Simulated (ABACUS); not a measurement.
Electronic-structure run, with input and output: ZrO$_{2}$ (part 2 of 2)

Continued. System: ZrO$_{2}$ (3 atoms in the cell). Method: Kohn-Sham DFT of a periodic cell, B86bPBE, SPMS ONCV 1.0 PBE, no spin polarisation (ABACUS 3.10.1); cutoff 1142.88 eV, 7×7×7 k-mesh, fermi-dirac of 0.05 eV. The structure derives from a Materials Project entry.

Geometry of the input (Å; fractional positions):
```
0.0000  2.5451  2.5451
2.5451  0.0000  2.5451
2.5451  2.5451  0.0000
Zr 0.0000  0.0000  0.0000
O  0.7500  0.7500  0.7500
O  0.2500  0.2500  0.2500
```

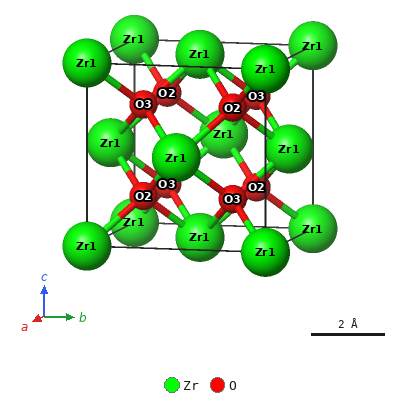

Fig. 1: The input geometry (ball-and-stick view of the cell 4 times as large as that of the calculation, set on its symmetry axes, seen slightly off an axis; atoms are numbered from 1 in the order of the input).

**Log, continued**
```
 LATTICE VECTORS: (CARTESIAN COORDINATE: IN UNIT OF A0)
                   +0            +2.54507            +2.54507
             +2.54507                  +0            +2.54507
             +2.54507            +2.54507                  +0
                       right hand lattice = 1
                                   NORM_A = 3.59928
                                   NORM_B = 3.59928
                                   NORM_C = 3.59928
                           ALPHA (DEGREE) = 60
                           BETA  (DEGREE) = 60
                           GAMMA (DEGREE) = 60

 The lattice vectors have been changed (STRU_SIMPLE.cif)

(for optimal symmetric configuration:)
                             BRAVAIS TYPE = 3
                     BRAVAIS LATTICE NAME = 03. Cubic F (face-centered)
                                    ibrav = 3
                                    IBRAV = 3
                                  BRAVAIS = FACE CENTERED CUBIC
                       LATTICE CONSTANT A = 5.09015
Original cell was already a primitive cell.
                        ROTATION MATRICES = 48
              PURE POINT GROUP OPERATIONS = 48
                   SPACE GROUP OPERATIONS = 48
                              POINT GROUP = O_h
               POINT GROUP IN SPACE GROUP = O_h

 SETUP K-POINTS
                                    nspin = 1
                   Input type of k points = Monkhorst-Pack(Gamma)
                                   nkstot = 343
                       right hand lattice = 1
(for reciprocal lattice: )
                             BRAVAIS TYPE = 2
                     BRAVAIS LATTICE NAME = 02. Cubic I (body-centered)
                                    ibrav = 2
                       right hand lattice = 1
(for k-lattice: )
                             BRAVAIS TYPE = 2
                     BRAVAIS LATTICE NAME = 02. Cubic I (body-centered)
                                    ibrav = 2
                       right hand lattice = 1
                        ROTATION MATRICES = 48
                               nkstot_ibz = 20
K-POINTS REDUCTION ACCORDING TO SYMMETRY
     IBZ    DIRECT_X    DIRECT_Y    DIRECT_Z  WEIGHT  ibz2bz
       1  0.00000000  0.00000000  0.00000000  0.0029       0
       2  0.14285714  0.14285714  0.14285714  0.0233       1
       3  0.28571429  0.28571429  0.28571429  0.0233       2
       4  0.42857143  0.42857143  0.42857143  0.0233       3
       5  0.14285714  0.14285714  0.00000000  0.0175       8
       6  0.28571429  0.14285714  0.28571429  0.0700       9
       7  0.42857143  0.28571429  0.42857143  0.0700      10
       8 -0.42857143  0.42857143  0.42857143  0.0700      11
       9  0.42857143  0.28571429  0.28571429  0.0700      12
      10  0.28571429  0.14285714  0.14285714  0.0350      13
      11  0.28571429  0.28571429  0.00000000  0.0175      16
      12  0.42857143  0.42857143  0.14285714  0.0700      17
      13 -0.28571429  0.42857143  0.42857143  0.0700      18
      14 -0.42857143  0.28571429  0.28571429  0.0350      19
      15  0.42857143  0.42857143  0.00000000  0.0175      24
      16 -0.14285714  0.42857143  0.42857143  0.0350      25
      17  0.42857143  0.28571429  0.14285714  0.0700      66
      18 -0.42857143  0.42857143  0.28571429  0.1399      67
      19 -0.42857143  0.42857143  0.14285714  0.0700      74
      20 -0.28571429  0.42857143  0.28571429  0.0700      75

                               nkstot now = 20
[... K-POINTS DIRECT COORDINATES: 20 rows ...]

           k-point number in this process = 20
       minimum distributed K point number = 20
[... stars of the k points ...]

[... K-POINTS CARTESIAN COORDINATES: 20 rows ...]

[... K-POINTS DIRECT COORDINATES: 20 rows ...]

 SETUP PLANE WAVES FOR WAVE FUNCTIONS
     energy cutoff for wavefunc (unit:Ry) = 84
              fft grid for wave functions = [ 40, 40, 40 ]
                    number of plane waves = 3839
                         number of sticks = 313

 PARALLEL PW FOR WAVE FUNCTIONS
     PROC   COLUMNS(POT)             PW
        1             78            959
        2             78            959
        3             79            963
        4             78            958
 --------------- sum -------------------
        4            313           3839

 SETUP NONLOCAL PSEUDOPOTENTIALS IN PLANE WAVE BASIS
 Zr non-local projectors:
 projector 1 L=0
 projector 2 L=0
 projector 3 L=1
 projector 4 L=1
 projector 5 L=2
 projector 6 L=2
 O non-local projectors:
 projector 1 L=0
 projector 2 L=0
 projector 3 L=1
 projector 4 L=1
 projector 5 L=2
      TOTAL NUMBER OF NONLOCAL PROJECTORS = 44

 Init Non-Local PseudoPotential table :
 Init Non-Local-Pseudopotential done.

                                     npwx = 745

 Make real space PAO into reciprocal space.
       max mesh points in Pseudopotential = 1001
     dq(describe PAO in reciprocal space) = 0.01
                                    max q = 1104

 number of pseudo atomic orbitals for Zr is 4
WARNING: norm of atomic wavefunction # 3 of atomic type Zr is 0.999918, renormalized
WARNING: norm of atomic wavefunction # 4 of atomic type Zr is 0.999492, renormalized

 number of pseudo atomic orbitals for O is 2

 -------------------------------------------
 SELF-CONSISTENT
 -------------------------------------------
                                 init_chg = atomic

 PW ALGORITHM --------------- ION=   1  ELEC=   1--------------------------------

 Density error is 1.13758318917
                          Error Threshold = 0.01
----------------------------------------------------------
     Energy           Rydberg                 eV
----------------------------------------------------------
 E_KohnSham     -168.1885957989      -2288.3232414838
 E_Harris       -165.1097014050      -2246.4327341860
 E_Fermi        1.0374119598         14.1147138263
----------------------------------------------------------

 PW ALGORITHM --------------- ION=   1  ELEC=   2--------------------------------

 Density error is 1.40034655733
                          Error Threshold = 0.00473992995487
----------------------------------------------------------
     Energy           Rydberg                 eV
----------------------------------------------------------
 E_KohnSham     -168.3669031387      -2290.7492373010
 E_Harris       -172.2336968745      -2343.3596650976
 E_Fermi        1.0748817802         14.6245168873
----------------------------------------------------------

 PW ALGORITHM --------------- ION=   1  ELEC=   3--------------------------------

 Density error is 0.0282854795634
                          Error Threshold = 0.00473992995487
----------------------------------------------------------
     Energy           Rydberg                 eV
----------------------------------------------------------
 E_KohnSham     -168.6695891160      -2294.8674912969
 E_Harris       -168.4545275183      -2291.9414281463
 E_Fermi        0.9661551370         13.1452150145
----------------------------------------------------------

 PW ALGORITHM --------------- ION=   1  ELEC=   4--------------------------------

 Density error is 0.000606090172749
                          Error Threshold = 0.000117856164847
----------------------------------------------------------
     Energy           Rydberg                 eV
----------------------------------------------------------
 E_KohnSham     -168.6763162590      -2294.9590187727
 E_Harris       -168.6666680959      -2294.8277487789
 E_Fermi        1.0330146305         14.0548850928
----------------------------------------------------------

 PW ALGORITHM --------------- ION=   1  ELEC=   5--------------------------------

 Density error is 0.000251994306136
                          Error Threshold = 2.52537571979e-06
----------------------------------------------------------
     Energy           Rydberg                 eV
----------------------------------------------------------
 E_KohnSham     -168.6762450082      -2294.9580493562
 E_Harris       -168.6771924983      -2294.9709406201
 E_Fermi        1.0347602267         14.0786351466
----------------------------------------------------------

 PW ALGORITHM --------------- ION=   1  ELEC=   6--------------------------------

 Density error is 1.13658417754e-06
                          Error Threshold = 1.04997627557e-06
----------------------------------------------------------
     Energy           Rydberg                 eV
----------------------------------------------------------
 E_KohnSham     -168.6762896793      -2294.9586571368
 E_Harris       -168.6757176569      -2294.9508743732
 E_Fermi        1.0365219146         14.1026041400
----------------------------------------------------------

 PW ALGORITHM --------------- ION=   1  ELEC=   7--------------------------------

 Density error is 2.47119426553e-06
                          Error Threshold = 4.73576740641e-09
----------------------------------------------------------
     Energy           Rydberg                 eV
----------------------------------------------------------
 E_KohnSham     -168.6762894404      -2294.9586538863
 E_Harris       -168.6752979355      -2294.9451637711
 E_Fermi        1.0365900613         14.1035313239
----------------------------------------------------------

 PW ALGORITHM --------------- ION=   1  ELEC=   8--------------------------------

 Density error is 8.55730545941e-09
                          Error Threshold = 4.73576740641e-09
----------------------------------------------------------
     Energy           Rydberg                 eV
----------------------------------------------------------
 E_KohnSham     -168.6762897592      -2294.9586582247
 E_KS(sigma->0) -168.6762897592      -2294.9586582247
 E_Harris       -168.6761417203      -2294.9566440518
 E_band         -4.4931178900        -61.1320050897
 E_one_elec     -23.8864810167       -324.9922469965
 E_Hartree      27.6073876603        375.6177790746
 E_xc           -37.2738848185       -507.1372201276
 E_Ewald        -135.1233115842      -1838.4469701751
 E_entropy(-TS) -0.0000000000        -0.0000000000
 E_descf        0.0000000000         0.0000000000
 E_exx          0.0000000000         0.0000000000
 E_Fermi        1.0364865234         14.1021226182
----------------------------------------------------------

 charge density convergence is achieved
 final etot is -2294.9586582 eV
 EFERMI = 14.102122618 eV
The vacuum level is 14.716606293 eV

 STATE ENERGY(eV) AND OCCUPATIONS    NSPIN == 1
 1/20 kpoint (Cartesian) = 0.0000 0.0000 0.0000 (722 pws)
       1       -35.9696     0.00583090
       2       -13.7932     0.00583090
       3       -13.7932     0.00583090
       4       -13.7932     0.00583090
       5       -6.00708     0.00583090
       6       -3.43462     0.00583090
       7        6.91564     0.00583090
       8        6.91564     0.00583090
       9        6.91564     0.00583090
      10        11.6096     0.00583090
      11        11.6096     0.00583090
      12        11.6096     0.00583090
      13        15.5024    4.01198e-15
      14        15.5024    4.01198e-15
      15        18.7695    1.68038e-43
      16        21.4773    5.07868e-67
      17        21.4773    5.07868e-67
      18        21.4773    5.07868e-67
      19        26.6327        0.00000
      20        26.6327        0.00000
      21        26.6327        0.00000
      22        34.8525        0.00000

 2/20 kpoint (Cartesian) = 0.028065 0.028065 0.028065 (717 pws)
       1       -35.9609      0.0466472
       2       -13.9337      0.0466472
       3       -13.8064      0.0466472
       4       -13.8064      0.0466472
       5       -5.73121      0.0466472
       6       -3.63354      0.0466472
       7        7.10922      0.0466472
       8        7.10922      0.0466472
       9        7.45451      0.0466472
      10        11.1474      0.0466472
      11        11.2615      0.0466472
      12        11.2615      0.0466472
      13        15.8517    2.96465e-17
      14        15.8517    2.96465e-17
      15        19.3068    2.89638e-47
      16        20.8944    4.69366e-61
      17        21.1963    1.12020e-63
      18        21.1963    1.12020e-63
      19        26.1882        0.00000
      20        27.2677        0.00000
      21        27.2677        0.00000
      22        35.1858        0.00000

 3/20 kpoint (Cartesian) = 0.056131 0.056131 0.056131 (731 pws)
       1       -35.9413      0.0466472
       2       -14.2249      0.0466472
       3       -13.8358      0.0466472
       4       -13.8358      0.0466472
       5       -5.20971      0.0466472
       6       -3.92242      0.0466472
       7        7.54978      0.0466472
       8        7.54978      0.0466472
       9        8.62813      0.0466472
      10        10.3075      0.0466472
      11        10.7312      0.0466472
      12        10.7312      0.0466472
      13        16.2428    1.18846e-20
      14        16.2428    1.18846e-20
      15        18.7385    2.49827e-42
      16        20.7408    1.01307e-59
      17        20.7408    1.01307e-59
      18        21.4630    5.40353e-66
      19        25.4642        0.00000
      20        28.9764        0.00000
      21        28.9764        0.00000
      22        33.8588        0.00000

 4/20 kpoint (Cartesian) = 0.084196 0.084196 0.084196 (731 pws)
       1       -35.9255      0.0466472
       2       -14.4385      0.0466472
       3       -13.8592      0.0466472
       4       -13.8592      0.0466472
       5       -5.04285      0.0466472
       6       -3.84601      0.0466472
       7        7.88310      0.0466472
       8        7.88310      0.0466472
       9        9.50725      0.0466472
      10        9.74066      0.0466472
      11        10.5161      0.0466472
      12        10.5161      0.0466472
      13        16.1763    4.49522e-20
      14        16.1763    4.49522e-20
      15        18.2390    5.45190e-38
      16        20.5839    2.33981e-58
      17        20.5839    2.33981e-58
      18        21.4174    1.34600e-65
      19        25.9170        0.00000
      20        31.0560        0.00000
      21        31.0560        0.00000
      22        33.3125        0.00000

 5/20 kpoint (Cartesian) = 0.0000 0.0000 0.056131 (720 pws)
       1       -35.9580      0.0349854
       2       -13.9493      0.0349854
       3       -13.8262      0.0349854
       4       -13.8262      0.0349854
       5       -5.62908      0.0349854
       6       -3.70721      0.0349854
       7        7.15648      0.0349854
       8        7.15648      0.0349854
       9        7.71143      0.0349854
      10        10.1415      0.0349854
      11        11.6438      0.0349854
      12        11.6438      0.0349854
      13        15.7238    2.87012e-16
      14        16.0557    3.76326e-19
      15        19.6201    4.12602e-50
      16        20.8171    1.65289e-60
      17        20.8171    1.65289e-60
      18        21.0862    7.59868e-63
      19        26.3531        0.00000
      20        27.3385        0.00000
      21        27.3385        0.00000
      22        34.3544        0.00000

 6/20 kpoint (Cartesian) = 0.028065 0.084196 0.028065 (727 pws)
       1       -35.9421       0.139942
       2       -14.1629       0.139942
       3       -13.8665       0.139942
       4       -13.8596       0.139942
       5       -5.14340       0.139942
       6       -3.99928       0.139942
       7        7.51883       0.139942
       8        7.52707       0.139942
       9        8.77648       0.139942
      10        9.17694       0.139942
      11        11.2888       0.139942
      12        11.3699       0.139942
      13        16.0664    1.21517e-18
      14        16.3829    2.16291e-21
      15        19.2703    1.80311e-46
      16        20.3448    8.36870e-56
      17        20.5387    1.73274e-57
      18        21.3669    1.10969e-64
      19        26.0981        0.00000
      20        28.3489        0.00000
      21        28.4849        0.00000
      22        33.0558        0.00000

[... levels at 14 further k points ...]

------------------------------------------------------------------------------------------
 TOTAL-FORCE (eV/Angstrom)
------------------------------------------------------------------------------------------
                       Zr1         0.0000000000         0.0000000000         0.0000000000
                        O1         0.0000000000         0.0000000000         0.0000000000
                        O2         0.0000000000         0.0000000000         0.0000000000
------------------------------------------------------------------------------------------

----------------------------------------------------------------
 TOTAL-STRESS (KBAR)
----------------------------------------------------------------
        56.4855851005         0.0000000000        -0.0000000000
         0.0000000000        56.4855851005        -0.0000000000
         0.0000000000        -0.0000000000        56.4855851005
----------------------------------------------------------------
 TOTAL-PRESSURE: 56.485585 KBAR

 --------------------------------------------
 !FINAL_ETOT_IS -2294.9586582246820399 eV
 --------------------------------------------
```
